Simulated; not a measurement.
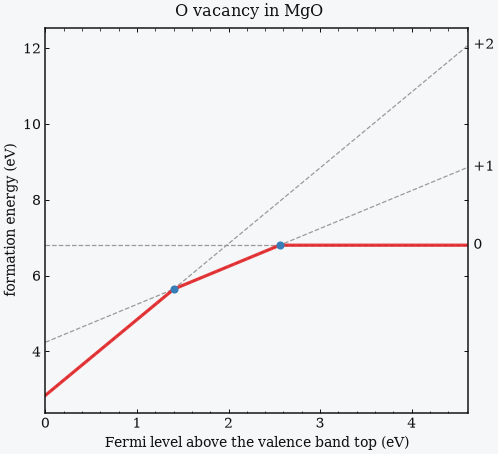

The picture above shows the formation energy of each charge state against the Fermi level for O vacancy in MgO. The thick line follows the lowest charge state; the axis spans the host's computed gap.

Cell as given: a = 2.980 Å, b = 2.980 Å, c = 2.980 Å, α = 60.00°, β = 60.00°, γ = 60.00°; 2 atoms.

Calculation: plane-wave DFT with PAW datasets, no spin-orbit coupling: charge states of a defect in a supercell, each relaxed, energies with the Fermi level at the host's valence band top, point-charge and alignment terms added, levels over that top; states with a carrier in a band of the host get no energy and no level, and a charge is named only where none of them lies lower; host gap over the whole zone. Level: PBEsol.

```tsv
setting	value
host atoms in supercell	32
wave cutoff	420 eV
k mesh	2×2×2
k shift	(0.5, 0.5, 0.5) (mesh steps)
xc grid	2
gaussian smearing	0.02 eV
start displacement	0.03 Å
electrons started on	no chosen atoms
host gap	4.62 eV
```

### At which Fermi levels does the stable charge change?

The stable charge changes at 1.40 eV (+2/+1) and 2.56 eV (+1/0) above the valence band top.

### Which charge is stable in p-type, intrinsic and n-type conditions?

Of the charges run, the lowest is +2 at the valence band top, +1 at mid-gap and 0 at the conduction band bottom, 4.62 eV higher.

### What is the formation energy at mid-gap?

With the Fermi level at mid-gap the formation energy is 6.6 eV against the elements' standard states.

Note: net starting moment lost; potential alignment in doubt; random start near the defect, other minima possible; small supercell.

Wall times: PBEsol single point (32 atoms), 1.3 s; PBEsol relaxation (3 runs, 31 atoms), 44 to 47 s each. They ran on 8 threads of Arm Neoverse V1. Launch command: `dft run input.yaml --threads 8 --pin off --max-ram 16384MiB --backend cpu --events-out ev --progress --plain --runs-dir out`. The times give a sense of scale, and aren't a controlled comparison. The machines were shared, and the program was a development build.
